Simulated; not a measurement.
## Geometry relaxation, with input and output: Al$_{8}$Ni$_{8}$H (part 3 of 3)

Al$_{8}$Ni$_{8}$H (slab, 17 atoms in the cell); DFT PBE+D3(BJ), scalar-relativistic, plane waves, PAW, no spin polarisation; cutoff 420 eV, 5×7×1 k-mesh, Gaussian smearing of 0.1 eV. The structure derives from an entry of the Crystallography Open Database. The input holds or restrains some coordinates.

Geometry of the input (Å; fractional positions):
```
5.7148  0.0000  0.0000
0.0000  4.0410  0.0000
0.0000  0.0000  25.0615
Al 0.0000  0.5000  0.3392
Al 0.5000  0.5000  0.3392
Ni 0.2500  0.0000  0.3392
Ni 0.7500  0.0000  0.3392
Al 0.0000  0.0000  0.4198
Al 0.5000  0.0000  0.4198
Ni 0.2500  0.5000  0.4198
Ni 0.7500  0.5000  0.4198
Al 0.0000  0.5000  0.5007
Al 0.5000  0.5000  0.5007
Ni 0.2500  0.0000  0.4994
Ni 0.7500  0.0000  0.4994
Al 0.0000  0.0000  0.5850
Al 0.5000  0.0000  0.5850
Ni 0.2500  0.5000  0.5778
Ni 0.7500  0.5000  0.5778
H  0.0000  0.0000  0.6457
```

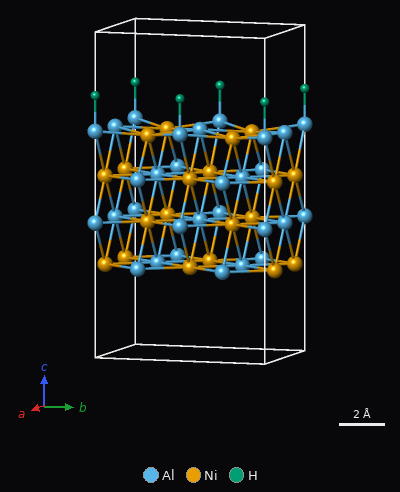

Fig. 1: The geometry at step 3 of the log (ball-and-stick view of the 1 × 2 repeat of the cell, with the vacuum cut short, seen slightly off an axis).

Output, continued:
```
  k-point 0: bands = ["-102.1274", "-102.1258", "-102.0825", "-102.0809", "-101.6710", "-101.6690", "-101.6567", "-101.6552", "-62.5690", "-62.5596", "-62.5526", "-62.5348", "-62.5179", "-62.5158", "-62.5100", "-62.5071", "-62.5050", "-62.4850", "-62.4799", "-62.4778", "-62.1937", "-62.1918", "-62.1599", "-62.1574", "-62.1146", "-62.0861", "-62.0635", "-62.0393", "-62.0003", "-61.9969", "-61.9561", "-61.9540", "-9.5211", "-8.0416", "-6.1226", "-5.3677", "-5.1632", "-4.4384", "-4.3518", "-3.8031", "-3.4517", "-2.7018", "-2.6894", "-2.6051", "-2.5469", "-2.1693", "-2.0885", "-2.0462", "-2.0365", "-1.7852", "-1.7619", "-1.6384", "-1.4588", "-1.4240", "-1.3059", "-1.0010", "-0.9874", "-0.9270", "-0.8536", "-0.8381", "-0.7980", "-0.7690", "-0.7059", "-0.6082", "-0.5336", "-0.5110", "-0.4468", "-0.2806", "-0.2264", "-0.2028", "-0.1366", "-0.0949", "-0.0051", "0.0117", "0.0173", "0.0701", "0.1263", "0.2564", "0.2605", "0.3011", "0.4410", "0.6921", "1.0120", "1.3046", "1.5315", "1.5741", "2.7704", "2.9060", "3.3971", "3.5168", "4.0362", "4.1858", "4.3469", "4.9175", "5.2149", "5.3168", "5.5342", "5.6053", "5.8351", "6.1078", "6.3611", "6.4230"]
  k-point 1: bands = ["-102.1274", "-102.1258", "-102.0825", "-102.0809", "-101.6710", "-101.6690", "-101.6567", "-101.6552", "-62.5690", "-62.5596", "-62.5526", "-62.5348", "-62.5186", "-62.5164", "-62.5100", "-62.5064", "-62.5043", "-62.4850", "-62.4800", "-62.4779", "-62.1938", "-62.1918", "-62.1599", "-62.1574", "-62.1146", "-62.0861", "-62.0635", "-62.0393", "-62.0002", "-61.9968", "-61.9560", "-61.9540", "-9.3315", "-7.8571", "-5.9529", "-5.2614", "-4.9766", "-4.4437", "-4.3039", "-3.6259", "-3.4555", "-3.2120", "-2.8632", "-2.7413", "-2.6088", "-2.3946", "-2.1777", "-2.1204", "-2.0167", "-1.8508", "-1.5903", "-1.4715", "-1.3993", "-1.3358", "-1.2539", "-1.0543", "-1.0036", "-0.9149", "-0.8761", "-0.8239", "-0.7959", "-0.7876", "-0.7124", "-0.5896", "-0.5413", "-0.5059", "-0.4703", "-0.3878", "-0.2690", "-0.2175", "-0.1405", "-0.1377", "-0.1052", "0.0012", "0.0206", "0.0274", "0.1350", "0.2224", "0.3040", "0.3374", "0.4429", "0.6935", "0.9632", "0.9773", "1.2331", "1.5169", "2.2304", "2.4628", "2.5778", "3.6229", "4.3439", "4.4261", "4.4864", "4.5739", "4.7905", "4.9429", "5.4415", "5.5406", "5.8150", "6.2943", "6.3447", "6.4643"]
  k-point 2: bands = ["-102.1274", "-102.1258", "-102.0825", "-102.0809", "-101.6710", "-101.6690", "-101.6567", "-101.6552", "-62.5689", "-62.5596", "-62.5526", "-62.5348", "-62.5199", "-62.5177", "-62.5100", "-62.5051", "-62.5031", "-62.4850", "-62.4802", "-62.4781", "-62.1939", "-62.1918", "-62.1600", "-62.1574", "-62.1146", "-62.0861", "-62.0635", "-62.0393", "-62.0002", "-61.9968", "-61.9560", "-61.9540", "-8.7698", "-7.3118", "-5.4716", "-5.2751", "-4.9575", "-4.4335", "-4.1531", "-3.9107", "-3.5629", "-3.3521", "-3.2344", "-3.1197", "-2.5781", "-2.4703", "-2.1322", "-1.9950", "-1.9725", "-1.7644", "-1.5132", "-1.4008", "-1.3436", "-1.2868", "-1.2740", "-1.1674", "-1.0512", "-0.9646", "-0.8784", "-0.8624", "-0.8487", "-0.8093", "-0.7772", "-0.5663", "-0.5529", "-0.5145", "-0.5011", "-0.4460", "-0.3952", "-0.3778", "-0.3256", "-0.1868", "-0.1631", "-0.0859", "-0.0853", "0.0519", "0.1562", "0.2006", "0.2790", "0.3311", "0.4743", "0.6402", "0.7949", "0.8361", "0.8907", "1.2368", "1.2884", "1.3031", "2.0068", "3.0647", "3.3848", "3.9660", "4.0094", "4.3986", "4.8034", "5.1962", "5.2949", "5.5066", "5.5146", "6.1187", "6.8613", "7.0104"]
  k-point 11: bands = ["-102.1268", "-102.1264", "-102.0819", "-102.0814", "-101.6707", "-101.6693", "-101.6562", "-101.6557", "-62.5643", "-62.5616", "-62.5479", "-62.5422", "-62.5201", "-62.5194", "-62.5035", "-62.5029", "-62.5016", "-62.4934", "-62.4797", "-62.4789", "-62.1933", "-62.1926", "-62.1596", "-62.1580", "-62.1088", "-62.0917", "-62.0551", "-62.0476", "-61.9996", "-61.9974", "-61.9553", "-61.9547", "-7.1788", "-6.3673", "-6.0287", "-5.8058", "-5.3340", "-5.0715", "-4.8336", "-4.3135", "-3.9153", "-3.2719", "-3.1382", "-2.7337", "-2.3037", "-2.0248", "-1.9479", "-1.8954", "-1.7191", "-1.5411", "-1.4853", "-1.3898", "-1.3029", "-1.2417", "-1.1676", "-1.1524", "-1.0694", "-1.0499", "-1.0035", "-0.9820", "-0.9561", "-0.8794", "-0.8625", "-0.8330", "-0.7972", "-0.7140", "-0.6752", "-0.6402", "-0.5835", "-0.5519", "-0.4783", "-0.4456", "-0.4057", "-0.3438", "-0.3187", "-0.2766", "-0.2662", "-0.2186", "-0.1858", "-0.1608", "0.2932", "0.5310", "0.6285", "0.7990", "0.9612", "1.6345", "1.9605", "2.2504", "2.5097", "3.2673", "3.9795", "4.2426", "4.2477", "4.6950", "4.9011", "5.2233", "5.4770", "5.6534", "6.0076", "6.3181", "6.5075", "6.9115"]
--- Relaxed structure (5 steps of the walk, 5 accepted, 0 SCFs on fresh bases) ---
  F+E_penalty+E_count = -51044.26547658 eV   max|allowed force component| = 9.297e-3 eV/Å
  atoms:
    - { symbol: Al, position: [0.0, 0.5, 0.3391655233] }
    - { symbol: Al, position: [0.5, 0.5, 0.3391655233] }
    - { symbol: Ni, position: [0.25, 0.0, 0.3391655233] }
    - { symbol: Ni, position: [0.7500000000000001, 0.0, 0.3391655233] }
    - { symbol: Al, position: [0.0, 0.0, 0.41978729020000005] }
    - { symbol: Al, position: [0.5, 0.0, 0.41978729020000005] }
    - { symbol: Ni, position: [0.25, 0.5, 0.41978729020000005] }
    - { symbol: Ni, position: [0.7500000000000001, 0.5, 0.41978729020000005] }
    - { symbol: Al, position: [0.0, 0.5, 0.501276365189833] }
    - { symbol: Al, position: [0.5, 0.5, 0.4987269098703367] }
    - { symbol: Ni, position: [0.24766098796645758, 0.0, 0.49992493233347646] }
    - { symbol: Ni, position: [0.7523390120335424, 0.0, 0.49992493233347646] }
    - { symbol: Al, position: [0.0, 0.0, 0.5863197077765482] }
    - { symbol: Al, position: [0.5, 0.0, 0.5836387915042975] }
    - { symbol: Ni, position: [0.2626102373342625, 0.5, 0.575493121766781] }
    - { symbol: Ni, position: [0.7373897626657376, 0.5, 0.575493121766781] }
    - { symbol: H, position: [0.0, 0.0, 0.6512663861753063] }
```

Trajectory as extended XYZ (Å, eV, eV/Å), 5 frames, from step=1 to step=5:
```
17
Lattice="5.7148 0.0000 0.0000 0.0000 4.0410 0.0000 0.0000 0.0000 25.0615" Properties=species:S:1:pos:R:3:forces:R:3 step=1 energy=-51044.13049
Al    0.0000    2.0205    8.5000    0.0000   0.0000  -0.6638
Al    2.8574    2.0205    8.5000    0.0000   0.0000  -0.5880
Ni    1.4287    0.0000    8.5000   -0.0226   0.0000   0.5990
Ni    4.2861    0.0000    8.5000    0.0226   0.0000   0.5990
Al    0.0000    0.0000   10.5205    0.0000   0.0000  -0.3813
Al    2.8574    0.0000   10.5205    0.0000   0.0000  -0.3777
Ni    1.4287    2.0205   10.5205   -0.0265   0.0000   0.4554
Ni    4.2861    2.0205   10.5205    0.0265   0.0000   0.4554
Al    0.0000    2.0205   12.5490    0.0000   0.0000   0.1227
Al    2.8574    2.0205   12.5490    0.0000   0.0000   0.0675
Ni    1.4287    0.0000   12.5152   -0.0214   0.0000   0.1273
Ni    4.2861    0.0000   12.5152    0.0214   0.0000   0.1273
Al    0.0000    0.0000   14.6610    0.0000   0.0000  -1.2887
Al    2.8574    0.0000   14.6610    0.0000   0.0000  -0.2000
Ni    1.4287    2.0205   14.4797    0.4693   0.0000  -0.2850
Ni    4.2861    2.0205   14.4797   -0.4693   0.0000  -0.2850
H     0.0000    0.0000   16.1810    0.0000   0.0000   1.5145
17
Lattice="5.7148 0.0000 0.0000 0.0000 4.0410 0.0000 0.0000 0.0000 25.0615" Properties=species:S:1:pos:R:3:forces:R:3 step=2 energy=-51044.23497
Al    0.0000    2.0205    8.5000    0.0000   0.0000  -0.6701
Al    2.8574    2.0205    8.5000    0.0000   0.0000  -0.5896
Ni    1.4287    0.0000    8.5000   -0.0229   0.0000   0.6000
Ni    4.2861    0.0000    8.5000    0.0229   0.0000   0.6000
Al    0.0000    0.0000   10.5205    0.0000   0.0000  -0.3879
Al    2.8574    0.0000   10.5205    0.0000   0.0000  -0.3857
Ni    1.4287    2.0205   10.5205   -0.0437   0.0000   0.4338
Ni    4.2861    2.0205   10.5205    0.0437   0.0000   0.4338
Al    0.0000    2.0205   12.5502    0.0000   0.0000   0.0899
Al    2.8574    2.0205   12.5324    0.0000   0.0000   0.0106
Ni    1.4249    0.0000   12.5175   -0.0329   0.0000   0.0852
Ni    4.2899    0.0000   12.5175    0.0329   0.0000   0.0852
Al    0.0000    0.0000   14.6770    0.0000   0.0000  -0.3592
Al    2.8574    0.0000   14.6349    0.0000   0.0000  -0.0737
Ni    1.4526    2.0205   14.4557    0.2860   0.0000  -0.1717
Ni    4.2622    2.0205   14.4557   -0.2860   0.0000  -0.1717
H     0.0000    0.0000   16.2685    0.0000   0.0000   0.4665
17
Lattice="5.7148 0.0000 0.0000 0.0000 4.0410 0.0000 0.0000 0.0000 25.0615" Properties=species:S:1:pos:R:3:forces:R:3 step=3 energy=-51044.26389
Al    0.0000    2.0205    8.5000    0.0000   0.0000  -0.6787
Al    2.8574    2.0205    8.5000    0.0000   0.0000  -0.5896
Ni    1.4287    0.0000    8.5000   -0.0241   0.0000   0.6015
Ni    4.2861    0.0000    8.5000    0.0241   0.0000   0.6015
Al    0.0000    0.0000   10.5205    0.0000   0.0000  -0.3836
Al    2.8574    0.0000   10.5205    0.0000   0.0000  -0.3894
Ni    1.4287    2.0205   10.5205   -0.0751   0.0000   0.4059
Ni    4.2861    2.0205   10.5205    0.0751   0.0000   0.4059
Al    0.0000    2.0205   12.5559    0.0000   0.0000   0.0247
Al    2.8574    2.0205   12.5091    0.0000   0.0000  -0.0494
Ni    1.4187    0.0000   12.5232   -0.0278   0.0000   0.0219
Ni    4.2962    0.0000   12.5232    0.0278   0.0000   0.0219
Al    0.0000    0.0000   14.6926    0.0000   0.0000   0.0390
Al    2.8574    0.0000   14.6153    0.0000   0.0000   0.0346
Ni    1.4865    2.0205   14.4255    0.0561   0.0000  -0.0149
Ni    4.2284    2.0205   14.4255   -0.0561   0.0000  -0.0149
H     0.0000    0.0000   16.3251    0.0000   0.0000  -0.0370
17
Lattice="5.7148 0.0000 0.0000 0.0000 4.0410 0.0000 0.0000 0.0000 25.0615" Properties=species:S:1:pos:R:3:forces:R:3 step=4 energy=-51044.26437
Al    0.0000    2.0205    8.5000    0.0000   0.0000  -0.6834
Al    2.8574    2.0205    8.5000    0.0000   0.0000  -0.5868
Ni    1.4287    0.0000    8.5000   -0.0255   0.0000   0.5990
Ni    4.2861    0.0000    8.5000    0.0255   0.0000   0.5990
Al    0.0000    0.0000   10.5205    0.0000   0.0000  -0.3404
Al    2.8574    0.0000   10.5205    0.0000   0.0000  -0.3640
Ni    1.4287    2.0205   10.5205   -0.0981   0.0000   0.3907
Ni    4.2861    2.0205   10.5205    0.0981   0.0000   0.3907
Al    0.0000    2.0205   12.5592    0.0000   0.0000   0.0236
Al    2.8574    2.0205   12.4924    0.0000   0.0000   0.0771
Ni    1.4145    0.0000   12.5348    0.0198   0.0000  -0.0085
Ni    4.3003    0.0000   12.5348   -0.0198   0.0000  -0.0085
Al    0.0000    0.0000   14.6992    0.0000   0.0000  -0.0151
Al    2.8574    0.0000   14.6482    0.0000   0.0000  -0.0750
Ni    1.5007    2.0205   14.4207    0.0130   0.0000  -0.0045
Ni    4.2142    2.0205   14.4207   -0.0130   0.0000  -0.0045
H     0.0000    0.0000   16.3262    0.0000   0.0000   0.0106
17
Lattice="5.7148 0.0000 0.0000 0.0000 4.0410 0.0000 0.0000 0.0000 25.0615" Properties=species:S:1:pos:R:3:forces:R:3 step=5 energy=-51044.26548
Al    0.0000    2.0205    8.5000    0.0000   0.0000  -0.6814
Al    2.8574    2.0205    8.5000    0.0000   0.0000  -0.5868
Ni    1.4287    0.0000    8.5000   -0.0251   0.0000   0.6004
Ni    4.2861    0.0000    8.5000    0.0251   0.0000   0.6004
Al    0.0000    0.0000   10.5205    0.0000   0.0000  -0.3609
Al    2.8574    0.0000   10.5205    0.0000   0.0000  -0.3777
Ni    1.4287    2.0205   10.5205   -0.0939   0.0000   0.4033
Ni    4.2861    2.0205   10.5205    0.0939   0.0000   0.4033
Al    0.0000    2.0205   12.5627    0.0000   0.0000  -0.0014
Al    2.8574    2.0205   12.4988    0.0000   0.0000   0.0013
Ni    1.4153    0.0000   12.5289   -0.0005   0.0000   0.0010
Ni    4.2995    0.0000   12.5289    0.0005   0.0000   0.0010
Al    0.0000    0.0000   14.6941    0.0000   0.0000  -0.0041
Al    2.8574    0.0000   14.6269    0.0000   0.0000   0.0051
Ni    1.5008    2.0205   14.4227   -0.0093   0.0000  -0.0037
Ni    4.2141    2.0205   14.4227    0.0093   0.0000  -0.0037
H     0.0000    0.0000   16.3217    0.0000   0.0000   0.0038
```

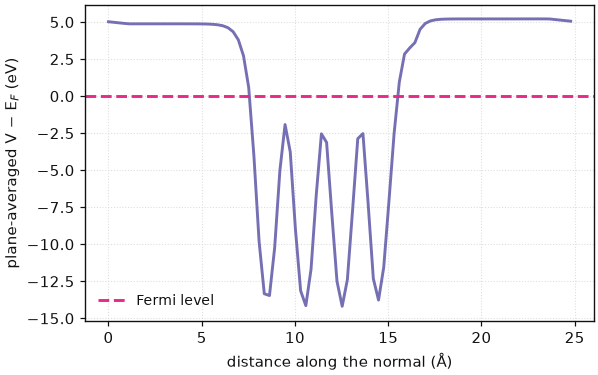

Fig. 2: Plane average of the electrostatic potential energy of an electron across the cell, from the Fermi level. The vacuum level lies 5.21 eV above the Fermi level on the upper side and 4.88 eV on the lower.

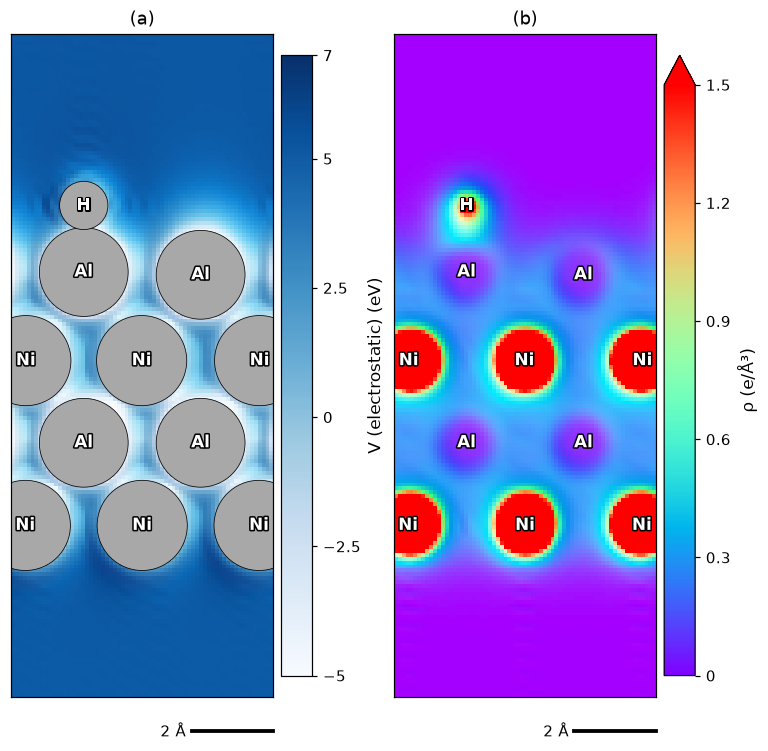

Fig. 3: (a) electrostatic potential energy of an electron; (b) valence electron density on the (010) plane of the calculation cell, a cut from vacuum to vacuum. Grey discs, where drawn, cover atomic cores. The section cuts through Ni, Al and H sites. Al–H (1.63 Å): ρ is about 0.4 e/Å³ halfway. Al–Ni (2.46 Å): ρ at the midpoint is about 0.32 e/Å³. Al–Ni (2.47 Å): the density is about 0.31 e/Å³ at the midpoint. Al–Ni (2.55 Å): ρ at the midpoint is about 0.27 e/Å³. Al–Ni (2.59 Å): the density is about 0.26 e/Å³ at the midpoint. The density dies away to nearly zero in the vacuum. In a PAW calculation such maps are meaningful between the atoms, not at the nuclei.

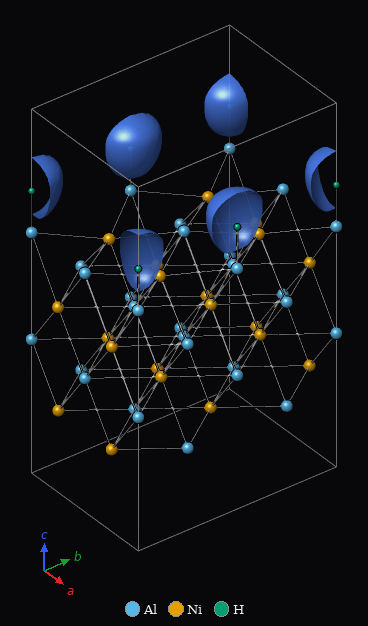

Fig. 4: Isosurface of the ELF at 0.8 (blue), seen at an oblique angle. Only the valence region is drawn (cores and ρ < 0.01 e/Å³ removed). Sticks mark near contacts. The ELF exceeds this value in one region around a hydrogen nucleus, counted in one cell of 17 atoms. Profiles from the grid: Al–H (1.63 Å): the ELF is about 1 at the midpoint. Al–Ni (2.35 Å): the ELF is about 0.40 at the midpoint; no localised pair between them.

Results in brief:

| quantity | value |
| --- | --- |
| outcome | converged under the restraints of the input |
| electrons treated | 169 |
| free energy | −51044.2655 eV |
| work function, top face | 5.21 eV |
| work function, bottom face | 4.88 eV |
| Fermi energy | 1.284 eV |
| gap on the k-point mesh | none (metallic) |
| final volume | 578.76 Å³ |
| work function (upper face) | 5.21 eV |
| largest force (length of the vector) at the end, held atoms and coordinates included | 0.681 eV/Å |
| hardware | 2 threads of Arm Neoverse V1, 24 GiB of memory available, shared host |
| wall time | 5.2 min (CPU time 10 min) |
| peak memory | 1.3 GiB |

Notes:

Warnings of the run: the exchange-correlation potential is rough where the density is thin. The run has no spin polarisation, so a magnetic state may lie lower.
